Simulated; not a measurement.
**Single-point calculation, with input and output: Ga2SeS**

System: Ga2SeS (Cm, 8 atoms in the cell).
Method: DFT LDA, scalar-relativistic, plane waves, PAW, no spin polarisation.

The structure derives from a Materials Project entry. Figures and captions count atoms from 1; the log counts them from 0 in places.

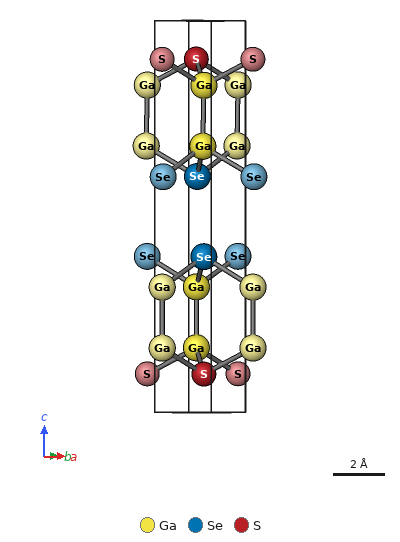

*The input geometry (ball-and-stick view of the cell of the calculation, seen at an oblique angle; neighbours outside the cell are drawn fainter).*

Near neighbours in the crystal (not all of them lie inside the picture): Ga has 1 Ga at 2.41 Å and 3 Se at 2.33 to 2.46 Å; Ga has 1 Ga at 2.41 Å and 3 S at 2.33 to 2.34 Å; Se has 3 Ga at 2.33 to 2.46 Å; S has 3 Ga at 2.33 to 2.34 Å.

### The input
```yaml
crystal:
  lattice:
    - [3.624706712, 0.0, 0.0]
    - [-1.812353356, 3.1390880939, 0.0]
    - [0.0, 0.0, 15.4838738876]
  atoms:
    - { symbol: Ga, position: [0.3333982312, 0.6667964623, 0.3201595637] }
    - { symbol: Ga, position: [0.65817694, 0.3163538799, 0.6798404363] }
    - { symbol: Ga, position: [0.666992311, 0.333984622, 0.8352664845] }
    - { symbol: Ga, position: [0.3333350911, 0.6666701822, 0.1647335155] }
    - { symbol: Se, position: [0.6665767144, 0.3331534289, 0.3978463794] }
    - { symbol: Se, position: [0.3408426396, 0.6816852791, 0.6021536206] }
    - { symbol: S, position: [0.3326573574, 0.6653147148, 0.9021282674] }
    - { symbol: S, position: [0.6666771117, 0.3333542235, 0.0978717326] }
basis:
  ecutwfc: 420
kpoints:
  mp_grid: { grid: [9, 9, 2] }
hamiltonian:
  xc: lda
scf:
  occupations: { method: gaussian, width: 0.05 }
output:
  forces: true
  stress: true
  eigenvalues: true
```

Machine: 2 threads of Intel Xeon (Granite Rapids), 128 GiB of memory available, shared host.

Command:
```bash
dft run input.yaml --threads 2 --pin off --max-ram 4096MiB --backend cpu --events-out ev --progress --plain --runs-dir out
```

### Output
```
Engine: dft, x86_64-unknown-linux-gnu
Pseudopotentials: kind: paw
Pseudopotential: Ga, paw, valence charge 13, recommended cutoff 420 eV (normal), Ga.paw
Pseudopotential: Se, paw, valence charge 16, recommended cutoff 420 eV (normal), Se.paw
Pseudopotential: S, paw, valence charge 6, recommended cutoff 420 eV (normal), S.paw
Functional definition: SPW92
  exchange = slater_x
  correlation = pw_c
Crystal: 8 atoms, lattice volume = 176.180 Å³
Basis set: ecut = 420 eV, 3387 PW (Γ)
Bands: 58, of which v1, the nominal top of the filled ones, is band 48 counted from 1 (47 counted from 0)
Symmetry: 2 space group operations
Space group: Cm (ITA 8), of the structure as read, at distance tolerance 5.6e-5 Å
k-points: 50 of 162 (time reversal used)
Non-local potential: Ga, projectors of the file, l = 0: 2, l = 1: 2, l = 2: 3, l = 3: 1
Non-local potential: Se, projectors of the file, l = 0: 2, l = 1: 2, l = 2: 3, l = 3: 1
Non-local potential: S, projectors of the file, l = 0: 2, l = 1: 2, l = 2: 2
PAW form: soft (Blöchl's): semilocal exchange-correlation on the pseudo side does not see the compensation charge
PAW frozen core: Ga, regenerated for the run's functional, and the local potential with it (the file was generated under x = pbe(κ = 0.804, μ = 0.2195149727645171), c = pbe(β = 0.06672455060314922))
PAW frozen core: Se, regenerated for the run's functional, and the local potential with it (the file was generated under x = pbe(κ = 0.804, μ = 0.2195149727645171), c = pbe(β = 0.06672455060314922))
PAW frozen core: S, regenerated for the run's functional, and the local potential with it (the file was generated under x = pbe(κ = 0.804, μ = 0.2195149727645171), c = pbe(β = 0.06672455060314922))
PAW one-centre angular grid: Ga, 590 points (default); XC on 64 Gauss nodes
PAW one-centre angular grid: Se, 590 points (default); XC on 64 Gauss nodes
PAW one-centre angular grid: S, 110 points (default); XC on 64 Gauss nodes
Initial density: superposition of atomic densities (neutral atoms: chi_scale 0, normalization atom), corrected by the library's trained network
Initial wavefunctions: pseudopotential atomic-orbital guess
Functional: x = slater, c = lda
SCF iter   1: F=—  HF=-27338.186755 eV  |F-HF|=—  |Δ(HF+E_count)|=         —  Δρ=6.00e-3  dr2=7.31e-2  ethr=1.77e-3  ⟨swp⟩=6.1  Hψ=11749  notcnv=0  defer=2
preconditioner: auto → Resta (q_TF=auto, 2.466 Å⁻¹)  ε∞=3.9  [insulator: Δε(μ)=1.139 eV  Ē_g=14.432 eV  σ=0.050 eV  W_gap=1.00  n_scr=54 (ndim 8)  ℏωp=24.4 eV  f_vac=0.047  D(μ)=0.00/eV (n_scr^D=0)  ε∞_Penn≈3.9]
SCF iter   2: F=—  HF=-27338.170025 eV  |F-HF|=—  |Δ(HF+E_count)|=   1.67e-2  Δρ=2.84e-3  dr2=9.92e-3  ethr=7.62e-5  ⟨swp⟩=2.1  Hψ=3788  notcnv=0  defer=264
SCF iter   3: F=—  HF=-27338.167728 eV  |F-HF|=—  |Δ(HF+E_count)|=   2.30e-3  Δρ=1.05e-3  dr2=2.23e-3  ethr=1.03e-5  ⟨swp⟩=2.0  Hψ=3268  notcnv=0  defer=164
automatic band count: iteration 3 solves 56 bands in place of 58: the levels show a gap, and the empty bands left out lie too high to hold charge; the band table lists the bands solved (type scf.n_extra_bands for more)
SCF iter   4: F=—  HF=-27338.167401 eV  |F-HF|=—  |Δ(HF+E_count)|=   3.26e-4  Δρ=3.12e-4  dr2=4.54e-4  ethr=2.33e-6  ⟨swp⟩=2.0  Hψ=4334  notcnv=0  defer=164
SCF iter   5: F=—  HF=-27338.167341 eV  |F-HF|=—  |Δ(HF+E_count)|=   5.98e-5  Δρ=9.74e-5  dr2=1.85e-5  ethr=4.73e-7  ⟨swp⟩=2.3  Hψ=3491  notcnv=0  defer=164
SCF iter   6: F=—  HF=-27338.167409 eV  |F-HF|=—  |Δ(HF+E_count)|=   6.74e-5  Δρ=1.84e-5  dr2=8.08e-7  ethr=1.93e-8  ⟨swp⟩=2.1  Hψ=3453  notcnv=0  defer=164
SCF iter   7: F=—  HF=-27338.167409 eV  |F-HF|=—  |Δ(HF+E_count)|=   4.67e-7  Δρ=1.50e-5  dr2=4.86e-7  ethr=1.04e-10  ⟨swp⟩=9.6  Hψ=13837  notcnv=0
SCF iter   8: F=-27338.167409 eV  HF=-27338.167409 eV  |F-HF|=2.23e-9  |Δ(HF+E_count)|=   2.61e-7  Δρ=2.78e-6  dr2=1.62e-8  ethr=1.04e-10  ⟨swp⟩=3.2  Hψ=11877  notcnv=0
SCF 1 converged in 8 iterations: F = -27338.167409 eV  dr2 = 1.62e-8
  greatest PAW one-centre occupation: 1.000 electrons in one spin orbital (limit 2), on the Se atom at site 5 (counted from 0), in its partial waves of l = 2
SCF converged after 8 iterations
Free energy (F): -27338.167409 eV
Harris-Foulkes:  -27338.167409 eV  (|F-HF|=2.23e-9)
Internal energy: -27338.167409 eV  (E = F + TS)
E sigma→0 (E₀):  -27338.167409 eV
Fermi energy:    7.774752 eV
--- Per-component energies (eV) ---
  E_band       = -1083.735876
  E_kinetic    = 918.921690
  E_local      = -16420.731466  (includes V_loc(G=0)·N_el)
  E_nonlocal   = 587.533813
  E_hartree    = 7838.532572
  E_xc         = -676.162642
  E_vxc        = -608.360452  (∫ρ·V_xc dr)
  E_paw        = -12442.020753  (= ΣΔE_a)
  E_vpaw       = -1238.164884  (= ΣTr[D̂ρ^β])
  E_aug_tail   = -0.001678  (compensation charges beyond the density's cutoff)
  E_ewald      = -7155.893984
  E_core_change = 11.655039  (= ΣΔE_core)
  E_smearing   = -0.000000  (= −TS)
  E_closure    = 0.000000  (closes the sum)
  Σ components = -27338.167409   (vs F -27338.167409, Δ=0.00e0)
--- Forces (eV/Å), atoms counted from 1 ---
  atom   1  Ga     0.00000000    -0.00509669    -0.00156705
  atom   2  Ga     0.00000000     0.75183843     0.10252207
  atom   3  Ga     0.00000000    -0.02462937    -0.00756682
  atom   4  Ga     0.00000000    -0.00011062     0.00353308
  atom   5  Se     0.00000000     0.00828608     0.00055736
  atom   6  Se     0.00000000    -0.75413927    -0.09732066
  atom   7  S      0.00000000     0.02420560     0.00198576
  atom   8  S      0.00000000    -0.00035520    -0.00214714
  max |Σ_I F_I| component: 3.39e-6 eV/Å
--- Stress (GPa, compression-positive) ---
       -0.383722       0.000000       0.000000
        0.000000       0.578298       0.837173
        0.000000       0.837173       0.085610
  P = ⅓ Tr σ = 0.0934 GPa (0.934 kbar)
--- Band table (eV; the first three rows and the last of 50) ---
  k-point 0: bands = ["-40.6159", "-40.6157", "-40.6157", "-40.6118", "-40.5926", "-40.5885", "-40.5884", "-40.5781", "-40.5779", "-40.5730", "-8.1490", "-8.1442", "-8.0344", "-8.0337", "-8.0306", "-8.0306", "-7.9549", "-7.9426", "-7.9417", "-7.9416", "-7.8655", "-7.8267", "-7.8172", "-7.8171", "-7.7655", "-7.7471", "-7.7018", "-7.6926", "-7.6842", "-7.6840", "-7.3625", "-7.1428", "-7.0210", "-6.7801", "-0.1705", "0.3298", "2.2494", "3.5598", "5.1771", "5.1898", "5.3120", "5.3231", "5.4515", "6.0498", "6.2373", "6.2803", "6.4615", "7.1798", "8.3936", "9.0744", "9.8573", "9.8679", "11.2844", "11.3701", "11.4368", "11.5199"]
  k-point 1: bands = ["-40.6159", "-40.6157", "-40.6157", "-40.6118", "-40.5926", "-40.5885", "-40.5884", "-40.5781", "-40.5779", "-40.5730", "-8.1489", "-8.1442", "-8.0344", "-8.0337", "-8.0306", "-8.0306", "-7.9549", "-7.9426", "-7.9417", "-7.9416", "-7.8654", "-7.8267", "-7.8172", "-7.8171", "-7.7590", "-7.7552", "-7.7016", "-7.6926", "-7.6842", "-7.6840", "-7.3225", "-7.2362", "-6.9257", "-6.8208", "0.0277", "0.0602", "2.8446", "2.8488", "5.1773", "5.1902", "5.3117", "5.3225", "6.0351", "6.2376", "6.2636", "6.2981", "6.3202", "6.4612", "8.8125", "8.9965", "9.7149", "9.9031", "11.3055", "11.3858", "11.4082", "11.4980"]
  k-point 2: bands = ["-40.6159", "-40.6157", "-40.6155", "-40.6117", "-40.5926", "-40.5886", "-40.5884", "-40.5782", "-40.5778", "-40.5730", "-8.1624", "-8.1558", "-8.0602", "-8.0545", "-8.0282", "-8.0251", "-7.9780", "-7.9545", "-7.9414", "-7.9404", "-7.9082", "-7.8818", "-7.8194", "-7.8103", "-7.7431", "-7.7313", "-7.6937", "-7.6849", "-7.6784", "-7.6661", "-7.1792", "-6.9715", "-6.8776", "-6.6403", "-0.0594", "0.3890", "2.3452", "3.3354", "4.3347", "4.5743", "4.9827", "5.0008", "5.1370", "5.3343", "5.8588", "5.9984", "6.2235", "7.0715", "9.1873", "9.6148", "10.3429", "10.4550", "11.0410", "11.2657", "11.5581", "11.6724"]
  k-point 49: bands = ["-40.6154", "-40.6152", "-40.6148", "-40.6115", "-40.5927", "-40.5887", "-40.5886", "-40.5784", "-40.5773", "-40.5723", "-8.2737", "-8.2664", "-8.0916", "-8.0767", "-8.0756", "-8.0715", "-8.0119", "-8.0096", "-7.9507", "-7.9450", "-7.9283", "-7.9259", "-7.7967", "-7.7757", "-7.7385", "-7.7295", "-7.7096", "-7.6958", "-7.5953", "-7.5848", "-5.8574", "-5.7918", "-5.6202", "-5.5486", "-0.1004", "-0.0293", "1.0313", "1.1406", "2.9439", "2.9670", "3.0333", "3.1183", "3.5601", "3.7623", "4.5226", "4.6396", "5.6519", "5.7392", "9.5452", "9.6409", "10.0833", "10.1335", "10.8913", "10.9335", "12.0649", "12.3534"]
```

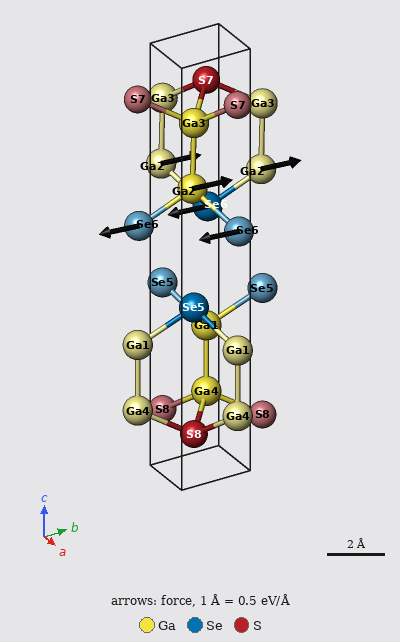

*Forces on the atoms as black arrows (ball-and-stick view of the cell of the calculation, seen slightly off an axis; neighbours outside the cell are drawn fainter; atoms are numbered from 1 in the order of the input); the smallest are left out.*

The largest act on Se6 (0.76 eV/Å); Ga2 (0.76 eV/Å). The geometry is not a stationary point of this energy.

### Summary

| quantity | value |
| --- | --- |
| outcome | converged |
| space group (tolerance 0.01 Å) | Cm (8) |
| electrons treated | 96 |
| free energy | −27338.1674 eV |
| Fermi energy | 7.775 eV |
| gap on the k-point mesh | 1.19 eV |
| pressure | 0.09 GPa |
| largest force (length of the vector) | 0.760 eV/Å |
| wall time | 14 s (CPU time 27 s) |
| peak memory | 0.77 GiB |
